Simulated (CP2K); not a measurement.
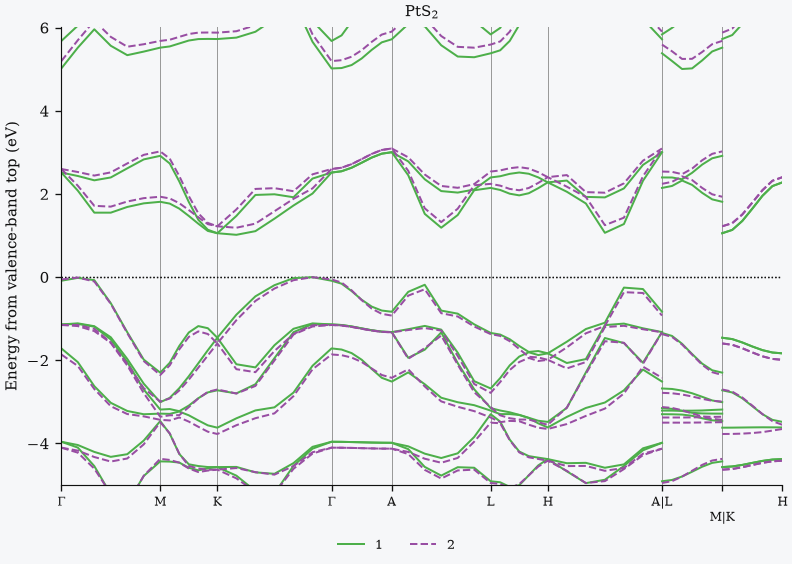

Band structures of CdI2-type PtS2, space group P-3m1 (No. 164), 3 atoms in the cell (a = 3.543 Å, c = 5.039 Å (hexagonal axes)), by two methods on the same cell. Each is counted from its own valence-band top.

**Which curve is which? The methods: TB-mBJ, PBEsol.**

1 is PBEsol; 2 is TB-mBJ. PBEsol gives a gap of 1.02 eV along the path and TB-mBJ gives a gap of 1.19 eV along the path.

Settings. PBEsol: POTENTIAL_UZH Pt GTH-PBE-q18, S GTH-PBE-q6; TZVP-MOLOPT-PBE-GTH basis, no spin polarisation, no spin-orbit coupling, 9×9×5 k mesh, Fermi-Dirac smearing of 0.05 eV (CP2K). TB-mBJ: POTENTIAL_UZH Pt GTH-PBE-q18, S GTH-PBE-q6; TZVP-MOLOPT-PBE-GTH basis, no spin polarisation, no spin-orbit coupling, 9×9×5 k mesh, Fermi-Dirac smearing of 0.026 eV (CP2K 2026.2).

Points of the k mesh that the path doesn't sample narrow the gap to 0.96 eV (PBEsol). The potentials were made for another functional. The basis of atomic orbitals isn't converged, which shifts gaps and empty levels. Spin-orbit coupling is left out, which matters for Pt. TB-mBJ: this is a model potential without an energy functional, so only levels have meaning. LDA, GGA and most meta-GGA functionals understate gaps. The cell is at 8 GPa in PBEsol.

Wall times with 3 atoms in the input: PBEsol band structure, 39 s; TB-mBJ band structure, 4.2 min. They ran on one thread of AMD EPYC 7R43 (Zen 3). Launch command: `OMP_NUM_THREADS=1 cp2k.psmp -i pts2_bands.inp -o pts2_bands.out`. Each time covers all that its run computed. The hosts were shared with other jobs.
